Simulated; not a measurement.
```yaml
crystal:
  lattice:
    - [4.74093, 0.00000, 0.00000]
    - [0.00000, 4.74093, 0.00000]
    - [0.00000, 0.00000, 3.26749]
  atoms:
    - { symbol: Mn, position: [0.00000, 0.00000, 0.00000] }
    - { symbol: Mn, position: [0.50000, 0.50000, 0.50000] }
    - { symbol: F, position: [0.30460, 0.30460, 0.00000] }
    - { symbol: F, position: [0.19540, 0.80460, 0.50000] }
    - { symbol: F, position: [0.69540, 0.69540, 0.00000] }
    - { symbol: F, position: [0.80460, 0.19540, 0.50000] }
```

Space group P4₂/mnm; changed on purpose from its base cell (volume × 0.94, shape and atoms relaxed); computed pressure about 7 GPa in this cell; the SCF solution may not be the lowest one; the program warned that another magnetic order may lie lower; spin-polarised.

Theory: DFT PBEsol, scalar-relativistic, plane waves, PAW.

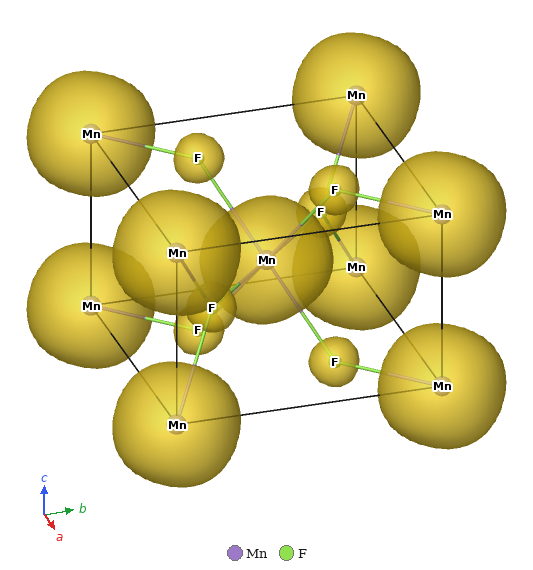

MnF₂. Isosurface of the magnetisation density (up minus down) at +0.1 e/Å³ (yellow), seen at an oblique angle. Sticks mark near contacts.

**Which atoms carry the moments, and with what signs?**

The spin density sits on Mn: +4.1 μB (×2) in one cell of 6 atoms, with smaller moments on other sites: F (up to +0.11 μB): parallel moments (a ferromagnetic arrangement) in this solution. The cell of the calculation (6 atoms) carries 10.0 μB of net spin moment.

A run of the PBEsol fixed-volume relaxation behind this (6 atoms in its input) took 40 s of wall time on 2 threads of Arm Neoverse V1, with a peak memory of 0.51 GiB. Launch command: `dft run input.yaml --threads 2 --pin off --max-ram 5120MiB --backend cpu --events-out ev --progress --plain --runs-dir out`. The host was shared, and the program was a development build.
